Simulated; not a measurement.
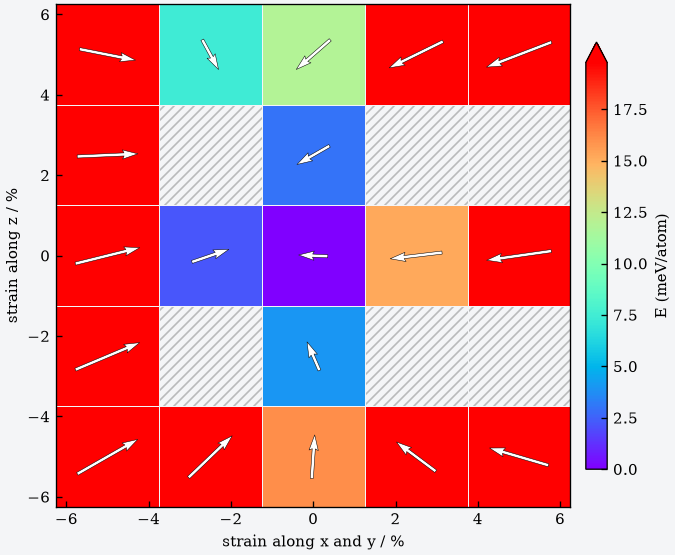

Energy landscape of CsO (Immm, No. 71; 4 atoms in the cell). 
- The cell is strained homogeneously, by one strain along x and y and another along z, with fractional coordinates fixed (x along [1 0 0], z along [0 0 1] of the conventional cell).
- First axis: strain along x and y. Second axis: strain along z.
- Grid: 5 × 5 points. At 6 points there is no value.
- Points are written as (first, second).
- Energies: meV/atom, counted from the lowest grid point.
- The reference cell is the one listed in the database, not relaxed at this level.
- Level of theory: DFT r2SCAN, scalar-relativistic, plane waves, PAW. Settings: cutoff 500 eV, k-mesh 8×8×8, gaussian smearing 0.05 eV, no spin polarisation.

Drawn: one coloured cell a grid point, arrows along the force (downhill), their lengths compressed, one colour for all values above the top of the scale, hatched blanks where no value was computed. 

> Where are the lowest and the highest points?

The lowest grid point is at (0.0 %, 0.0 %). The highest grid point, (5.0 %, 5.0 %), lies 65.4 meV/atom above the lowest. The gap on the k-mesh is 2.2 eV at the lowest point and runs from 2.0 to 2.4 eV over the map.

The values on the grid:

```tsv
strain along z ↓, strain along x and y →	−5.0	−2.5	0.0	2.5	5.0
5.0	22.7	7.4	11.8	32.2	65.4
2.5	20.7	–	2.9	–	–
0.0	25.9	2.2	0.0	15.2	44.5
−2.5	39.3	–	4.0	–	–
−5.0	62.4	27.4	16.0	23.9	47.6
```
